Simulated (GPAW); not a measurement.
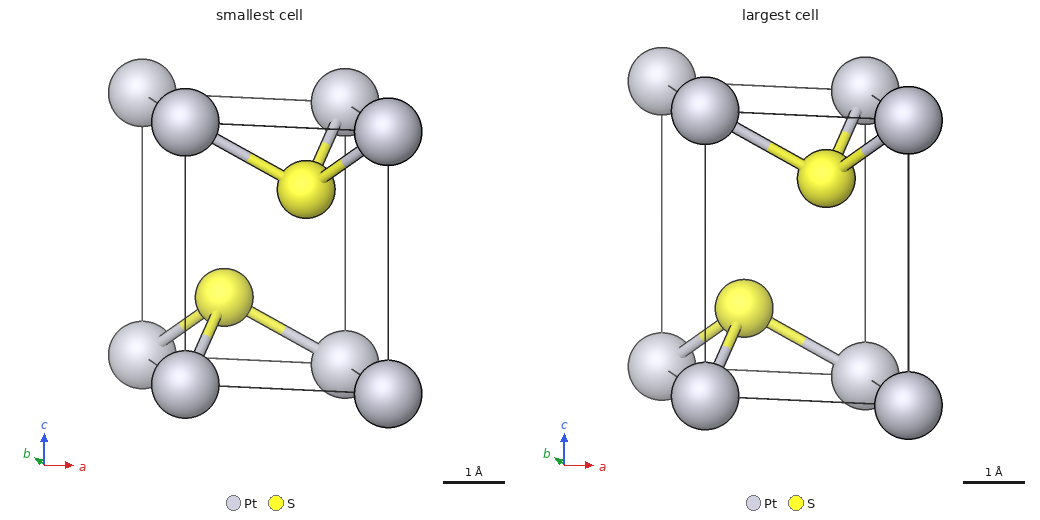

PtS₂, cadmium iodide (CdI₂, 1T) type, space group P-3m1 (No. 164), relaxed (cell and atoms, zero pressure) with five choices of dispersion term on top of PBEsol; the smallest and the largest of the relaxed conventional cells are drawn to one scale (sticks follow a distance rule). The start was a structure as deposited in the Crystallography Open Database.

Alike in all runs: GPAW 26.7.0; functional PBEsol; potentials PAW data sets generated in the run's folder for this functional; cutoff 600 eV; k mesh 6 × 6 × 4 on the run's cell of 3 atoms; occupations fermi-dirac, width 0.05 eV; no spin polarisation; no spin-orbit coupling.

| level | volume (Å³/atom) | a (Å) | c (Å) | gap (eV) |
| --- | --- | --- | --- | --- |
| D3(BJ)-ATM | ? | ? | ? | ? |
| none | 17.66 | 3.569 | 4.801 | 0.26 |
| D4 | 16.51 | 3.568 | 4.495 | metal |
| D3(BJ) | 16.14 | 3.560 | 4.412 | metal |
| D3 | 16.16 | 3.579 | 4.370 | metal |

Q: Fill in the row of D3(BJ)-ATM.

A: Volume 16.30 Å³/atom; a 3.565 Å; c 4.445 Å; no gap. That is between D3 and D4 in volume.

Q: Order the levels by the relaxed volume, smallest first.

A: D3(BJ) (16.14 Å³/atom), D3 (16.16 Å³/atom), D3(BJ)-ATM (16.30 Å³/atom), D4 (16.51 Å³/atom), none (17.66 Å³/atom). Rows within a few tenths of a per cent can't be told apart.

Gaps are the least found on the k-mesh, which can miss the band edges.

Caveat: later steps reuse the first step's grids; the relaxed volumes lie -12 to -3 % from the starting cell; spin-orbit coupling is left out, which shifts the gaps of compounds of heavy elements; gaps of a few tenths of an eV or less are fragile: at this level of theory the bands may already be inverted off the mesh, while measured gaps, where the compound is known, are often wider than semilocal functionals give.

Run times: 5 timed runs behind this (inputs of 3 atoms) needed 4.3 to 7.5 min of wall time each (median 4.8 min), on one thread of Arm Neoverse V2. Among them: PBEsol+D3(BJ) cell relaxation, 4.3 min; PBEsol+D3 cell relaxation, 4.8 min; PBEsol cell relaxation, 5.3 min; PBEsol+D4 cell relaxation, 7.5 min. The times give a sense of scale, and aren't a controlled comparison. The hosts were shared with other jobs.
